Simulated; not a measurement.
ZrS$_{2}$: several calculations on one system

Part 1: Relaxation

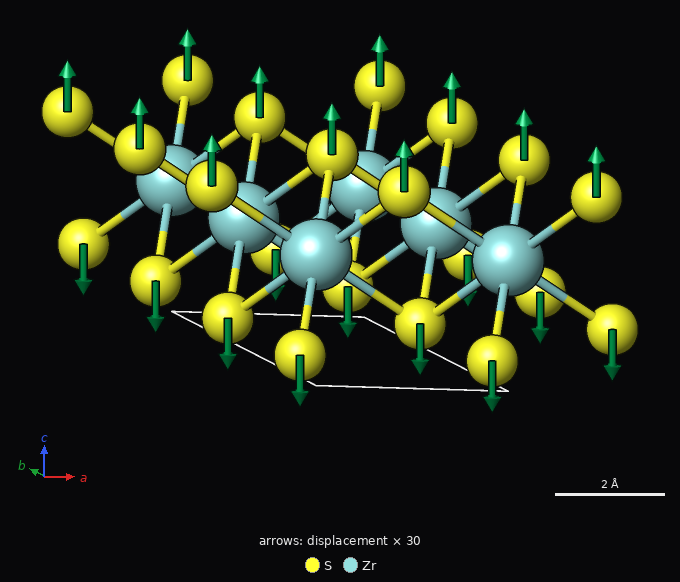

A relaxation of a slab of composition ZrS$_{2}$. The starting structure is drawn; green arrows show the displacements, 30 times their true length.

A ball-and-stick model of the 1 × 2 repeat of the cell, outlined in the plane, without the vacuum, seen slightly off an axis.

Case: biaxial strain -0.020, atoms relaxed.

Computed with DFT PBE+D3(BJ), scalar-relativistic, plane waves, PAW. Set-up: plane-wave cutoff 420 eV; k-point mesh 9 × 9 × 1; occupations gaussian; smearing width 0.02 eV; no spin polarisation; atoms relaxed in a fixed cell; force threshold 0.01 eV/Å; at most 40 steps.

> Which element moves most?

Sulfur: up to 0.033 Å, against 0.000 Å for zirconium.

> What did the optimiser do to the structure, and how much energy did it gain?

The largest moves relative to the layer's centre, 0.033 Å, are those of S atoms. Zr stays in place. The cell doesn't change. Near-neighbour distances that change, for instance: S–Zr 2.528 → 2.547 Å. The energy falls by 13.8 meV per cell of the calculation in 3 accepted moves (4 points after the start). Largest force component: 0.41 eV/Å at the start, 0.00038 eV/Å at the end. 1 step only repeated the SCF at the same geometry. The run took roughly 30 core-seconds on a shared host.

Part 2: Relaxation

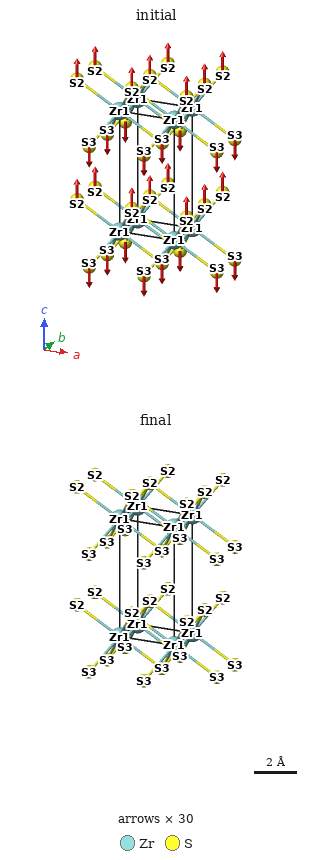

The structure of a crystal of ZrS₂ (set up in P-3m1) before (top) and after (bottom) a relaxation, at one scale. The red arrows give the displacements (the part carried along by the change of the cell is left out), 30 times their true length.

The picture is a ball-and-stick view of the cell of the calculation, seen slightly off an axis.

Method: DFT PBE+D3(BJ), scalar-relativistic, plane waves, PAW.

Input file:
```yaml
crystal:
  lattice:
    - [3.6299990406, 0.0, 0.0]
    - [-1.8149995203, 3.1436713848, 0.0]
    - [0.0, 0.0, 5.85]
  atoms:
    - { symbol: Zr, position: [0.0, 0.0, 0.0] }
    - { symbol: S, position: [0.3333333333, 0.6666666667, 0.2492] }
    - { symbol: S, position: [0.6666666667, 0.3333333333, 0.7508] }
basis:
  ecutwfc: 420
kpoints:
  mp_grid: { grid: [9, 9, 6] }
hamiltonian:
  xc: pbe
  dispersion: d3bj
scf:
  occupations: { method: gaussian, width: 0.02 }
output:
  forces: true
  stress: true
  eigenvalues: true
relax:
  adjacent_minimum: "off"
  f_tol: 0.005
  max_steps: 80
  cell: { stress_tol: 0.05 }
```

Q: Summarise the run.

A: The energy falls by 1.7 meV per atom in 3 accepted moves (4 points after the start). Largest force component: 0.11 eV/Å at the start, 0.0026 eV/Å at the end. The pressure goes from 0.28 to −0.03 GPa. The SCF was repeated once at an unchanged geometry on a basis and grid sized afresh for the cell, which shifted the energy by less than 0.05 meV per atom at most. The largest moves relative to the cell, 0.034 Å, are those of S2 and S3. S2 goes along +c. Zr stays in place. Cell: a = b 3.630 → 3.635 Å (+0.2 %), c 5.850 → 5.722 Å (−2.2 %). Volume −1.9 %. Near-neighbour distances that change, for instance: Zr1–S2 2.553 → 2.557 Å. The space group stays P-3m1 (No. 164).

Part 3: Series

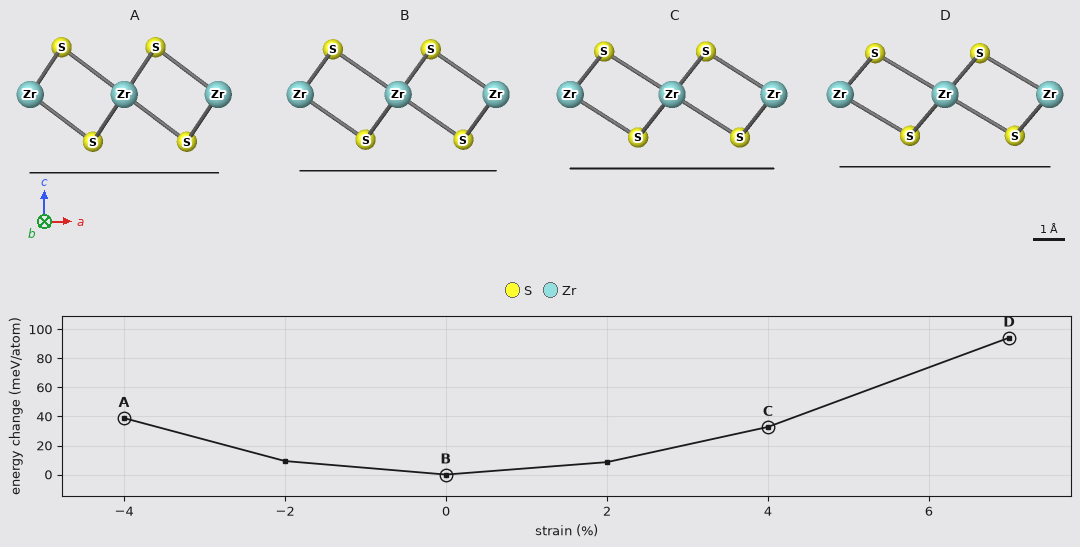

Members of a series of calculations on a slab of composition ZrS2 (cut from the P-3m1 phase), marked on the first curve. Style: ball-and-stick. Shown: the 2 × 2 repeat of the cell, outlined in the plane, without the vacuum, along the b axis.

Computed with DFT PBE+D3(BJ), scalar-relativistic, plane waves, PAW. Settings: plane-wave cutoff 420 eV; k-point mesh 9 × 9 × 1; occupations gaussian; smearing width 0.02 eV; no spin polarisation.

### Which kind of strain is it, and how does the structure respond?

A sheet under strain in its plane, biaxially. A (strain −4.0 %): energy change 38.9 meV/atom. B (strain 0.0 %): energy change 0.0 meV/atom. C (strain 4.0 %): energy change 32.8 meV/atom. D (strain 7.0 %): energy change 94.3 meV/atom. The rest compares A with D. In the plane the drawn cell goes a 7.005 → 7.808 Å (+11.5 %), b 7.005 → 7.808 Å (+11.5 %). Some distances before and after: S–Zr 2.533 → 2.619 Å.

Hardware used for the timed runs behind this: one thread of Intel Xeon Platinum 8259CL (Skylake/Cascade Lake), where recorded. Some machines were shared with other jobs. The program was a development build.
